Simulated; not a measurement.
AlSi₃₁ (cell charge −1, with a compensating background) (cell with a defect)

```yaml
crystal:
  lattice:
    - [-5.43383, 5.43383, -5.43383]
    - [5.43383, -5.43383, -5.43383]
    - [-5.43383, -5.43383, 5.43383]
  atoms:
    - { symbol: Al, position: [0.00000, 0.50000, 0.75000] }
    - { symbol: Si, position: [0.74749, 0.50000, 0.99965] }
    - { symbol: Si, position: [0.50000, 0.50000, 0.25000] }
    - { symbol: Si, position: [0.24965, 0.24749, 0.75000] }
    - { symbol: Si, position: [0.24965, 0.50000, 0.49749] }
    - { symbol: Si, position: [0.00000, 0.24749, 0.99965] }
    - { symbol: Si, position: [0.75035, 0.25035, 0.24784] }
    - { symbol: Si, position: [0.50000, 0.00000, 0.75000] }
    - { symbol: Si, position: [0.49784, 0.25035, 0.50035] }
    - { symbol: Si, position: [0.25251, 0.00216, 0.00251] }
    - { symbol: Si, position: [0.00000, 0.00000, 0.25000] }
    - { symbol: Si, position: [0.74749, 0.74965, 0.75000] }
    - { symbol: Si, position: [0.75035, 0.99784, 0.50035] }
    - { symbol: Si, position: [0.50216, 0.75251, 0.00251] }
    - { symbol: Si, position: [0.25251, 0.75251, 0.25216] }
    - { symbol: Si, position: [0.00000, 0.74965, 0.49749] }
    - { symbol: Si, position: [0.25605, 0.75605, 0.00605] }
    - { symbol: Si, position: [0.00000, 0.75063, 0.24876] }
    - { symbol: Si, position: [0.74937, 0.74813, 0.49937] }
    - { symbol: Si, position: [0.49876, 0.50000, 0.00063] }
    - { symbol: Si, position: [0.49876, 0.75063, 0.75000] }
    - { symbol: Si, position: [0.25063, 0.50000, 0.24876] }
    - { symbol: Si, position: [0.00000, 0.50000, 0.49395] }
    - { symbol: Si, position: [0.74937, 0.24937, 0.99813] }
    - { symbol: Si, position: [0.74395, 0.50000, 0.75000] }
    - { symbol: Si, position: [0.50124, 0.25187, 0.25124] }
    - { symbol: Si, position: [0.24813, 0.24937, 0.49937] }
    - { symbol: Si, position: [0.00000, 0.99876, 0.00063] }
    - { symbol: Si, position: [0.00000, 0.24395, 0.75000] }
    - { symbol: Si, position: [0.75187, 0.00124, 0.25124] }
    - { symbol: Si, position: [0.50124, 0.00124, 0.50187] }
    - { symbol: Si, position: [0.25063, 0.99876, 0.75000] }
```

Theory: DFT PBEsol, scalar-relativistic, plane waves, PAW.

In a PAW calculation such maps are meaningful between the atoms, not at the nuclei.

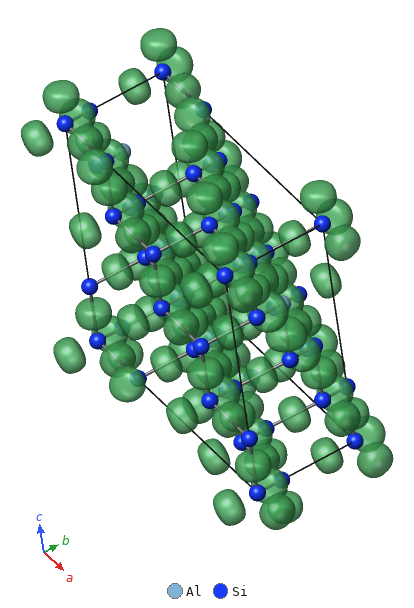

Figure 1. Isosurface of the ELF at 0.8 (green), seen slightly off an axis. Only the valence region is drawn (cores and ρ < 0.01 e/Å³ removed). Sticks mark near contacts.

Question: What do the ELF domains correspond to?

Answer: The surface consists of four regions between bonded Al–Si atoms (shared pairs) and 60 regions between bonded Si–Si atoms (shared pairs), counted in one cell of 32 atoms. Any copies at cell faces, edges or corners count once. Profiles from the grid: Si–Si (2.34 Å): the ELF peaks at about 0.95 between the atoms (a covalent bond). Al–Si (2.41 Å): the ELF peaks at about 0.95 between the atoms; a shared electron pair.

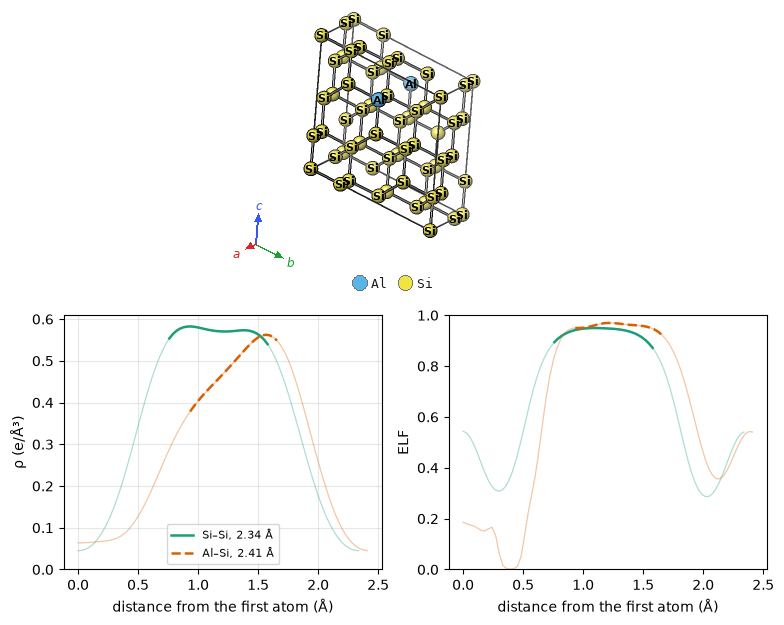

Figure 2. Valence charge density (pseudo) and electron localisation function along straight lines between neighbouring atoms. Thin, pale parts lie inside the atomic spheres. The structure is drawn too.

Question: Compare the contacts.

Answer: Si–Si (2.34 Å): ρ is about 0.57 e/Å³ halfway; the ELF peaks at about 0.95 between the atoms: localised, covalent bonding.
Al–Si (2.41 Å): ρ is about 0.47 e/Å³ halfway; the ELF peaks at about 0.95 between the atoms: localised, covalent bonding.

Question: Does the calculation give a band gap?

Answer: It is gapped, with a Kohn–Sham gap of 0.45 eV at the computed k-points, an upper bound to the gap of this method.

Timing: a run of the PBEsol relaxation behind this (32 atoms in its input) took 23 s of wall time on 4 threads of Arm Neoverse V1, with a peak memory of 1.3 GiB. Command: `dft run input.yaml --threads 4 --pin off --max-ram 6144MiB --backend cpu --events-out ev --progress --plain --runs-dir out`. The host was shared with other jobs. The program was a development build.
